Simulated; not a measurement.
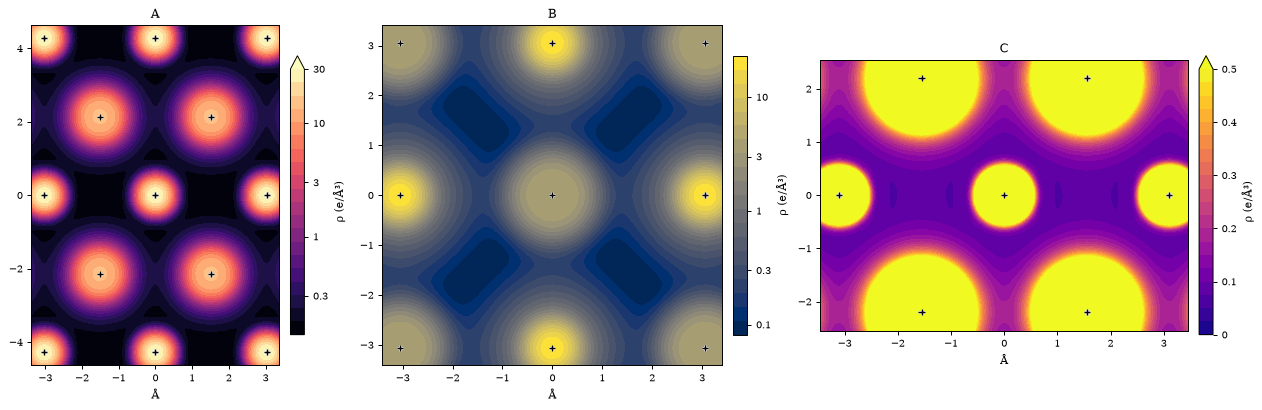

The valence pseudo-density of 3 systems, each on a plane through atoms (crosses mark nuclei in the plane).

Theory: DFT, PBEsol, PAW with the program's default frozen-core files, scalar-relativistic; relaxation of cell and atoms.

System 1: MgPd, the (101̄) plane of the conventional cell. Space group Pm-3m; computed pressure about 15 GPa in this cell.

System 2: YSb, the (001) plane of the conventional cell. Space group Fm-3m.

```yaml
crystal:
  lattice:
    - [6.11692, 0.00000, 0.00000]
    - [0.00000, 6.11692, 0.00000]
    - [0.00000, 0.00000, 6.11692]
  atoms:
    - { symbol: Y, position: [0.50000, 0.00000, 0.00000] }
    - { symbol: Y, position: [0.00000, 0.50000, 0.00000] }
    - { symbol: Y, position: [0.00000, 0.00000, 0.50000] }
    - { symbol: Y, position: [0.50000, 0.50000, 0.50000] }
    - { symbol: Sb, position: [0.00000, 0.00000, 0.00000] }
    - { symbol: Sb, position: [0.50000, 0.50000, 0.00000] }
    - { symbol: Sb, position: [0.50000, 0.00000, 0.50000] }
    - { symbol: Sb, position: [0.00000, 0.50000, 0.50000] }
```

System 3: LiAg, the (110) plane of the conventional cell. Space group Pm-3m.

Q: Which map belongs to which system?

A: Panel A is system 1, MgPd: the plane holds Mg and Pd. Mg–Pd (2.62 Å): the density is about 0.27 e/Å³ at the midpoint. Panel B is system 2, YSb: the plane holds Y and Sb. Y–Sb (3.06 Å): ρ at the midpoint is about 0.23 e/Å³. Panel C is system 3, LiAg: the plane holds Li and Ag. Li–Ag (2.69 Å): the density is about 0.19 e/Å³ at the midpoint.

Cost: 3 timed runs behind this (PBEsol relaxation; inputs of 2 atoms) took 7 to 27 s of wall time each, on one thread of various AMD EPYC and Arm Neoverse processors. Launch command of the longest: `dft run input.yaml --threads 1 --pin off --max-ram 3072MiB --backend cpu --events-out ev --progress --plain --runs-dir out`. The hosts were shared with other jobs. The program was a development build.
